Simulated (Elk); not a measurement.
Structure data:

```
Ag
1.0
     2.88620   -0.02886   -0.02886
    -1.46809    2.51395   -0.01056
    -0.10000   -0.10000   10.00000
Ag
4
Direct
  0.33333 0.66667 0.25000
  0.66667 0.33333 0.75000
  0.00000 0.00000 0.00000
  0.00000 0.00000 0.50000
```

> What would you see if this were drawn?

The element is silver. Strictly the space group is P-1 (No. 2, within 0.01 Å). It is a distorted form of a primitive hexagonal structure, space group P6_3/mmc (No. 194) within 0.45 Å: double hexagonal close-packed (α-La type). The cell holds four atoms. Ag bonds to twelve Ag at 2.86 to 3.03 Å. The bonds build a three-dimensional framework.

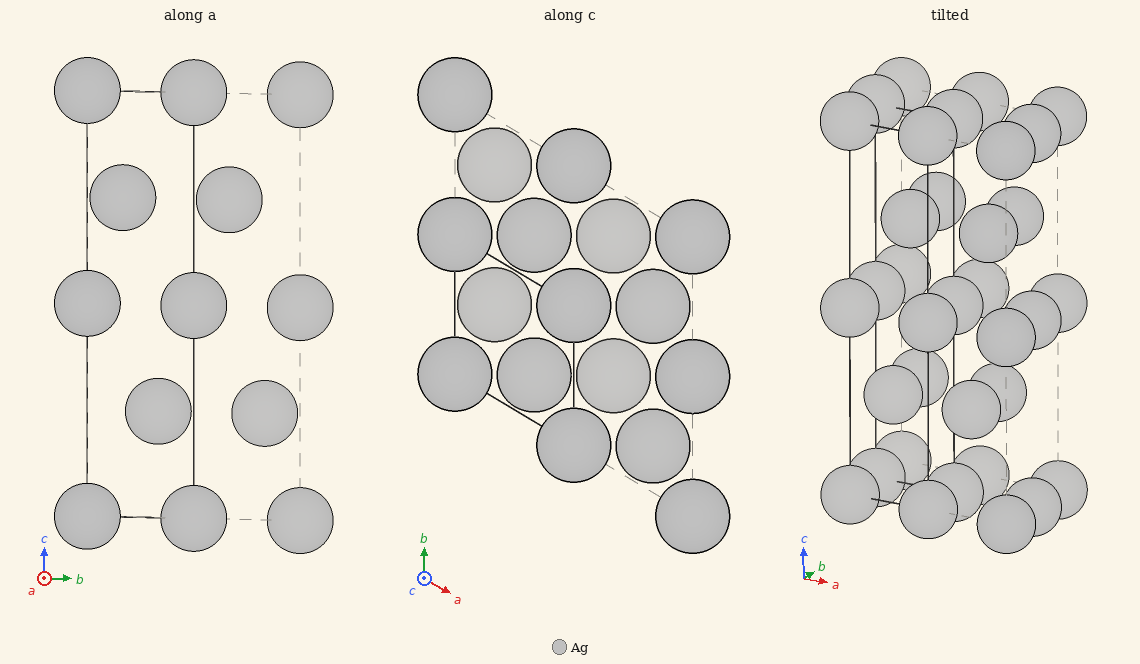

A spheres-only rendering, viewed along the a axis, along the c axis and slightly off an axis. One unit cell is drawn solid; the view covers 2×2×1 cells.

Provenance: a structure as deposited in the Crystallography Open Database. The cell was then strained or its atoms displaced on purpose. A calculation with Elk used it as input.

The Elk run behind this (4 atoms in its input) took 6.9 min on one thread of Intel Xeon 6975P-C (Granite Rapids). Launch command: `OMP_NUM_THREADS=1 elk`. The host was shared, so the time is rough.
